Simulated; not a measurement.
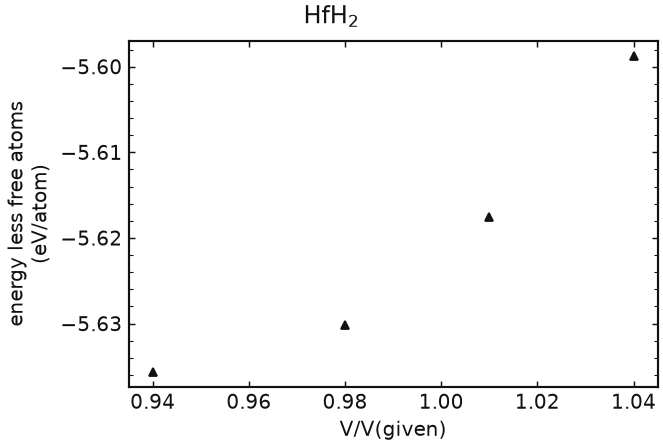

The figure shows the energy less free atoms against V/V(given) for HfH₂, space group I4/mmm (No. 139).

Starting cell:
```
CELL_PARAMETERS angstrom
-1.73900 1.73900 2.18050
1.73900 -1.73900 2.18050
1.73900 1.73900 -2.18050
ATOMIC_POSITIONS crystal
Hf 0.00000 0.00000 0.00000
H 0.75000 0.25000 0.50000
H 0.25000 0.75000 0.50000
```

Calculation: periodic Kohn-Sham DFT of a crystal at fixed atoms, scaled to the stated factor times the given cell; pressure positive in compression, energy less spherical unpolarised free atoms. Level: LDA.

- method: all-electron LAPW
- relativity: scalar
- k mesh: 12×12×12
- occupations: Fermi–Dirac
- smearing width: 0.03 eV
- basis error target: 0.5 (meV/atom)
- nucleus: Gaussian

V(given) is 8.79 Å³/atom.

From this curve and the settings, what does the calculation give for the pressure at the same points?

The pressure falls from 0.8 GPa at V/V(given) 0.94 to −13.1 GPa at 1.04, and changes sign near 0.95.

```csv
V/V(given),pressure (GPa)
0.94,0.8
0.98,-5.6
1.01,-9.6
1.04,-13.1
```

Keep in mind: no spin-orbit coupling on heavy atoms; the atomic fractions, and in a volume scan the shape, are frozen while scaling, which makes layered, chain and framework solids too stiff.

Run times: 4 timed runs behind this (inputs of 3 atoms) needed 39 to 40 s of wall time each, on one thread of Arm Neoverse V2. Launch command: `dft run input.yaml --threads 1 --pin off --max-ram 4096MiB --backend cpu --events-out ev --progress --plain --runs-dir out`. The hosts were shared, and the program was a development build.
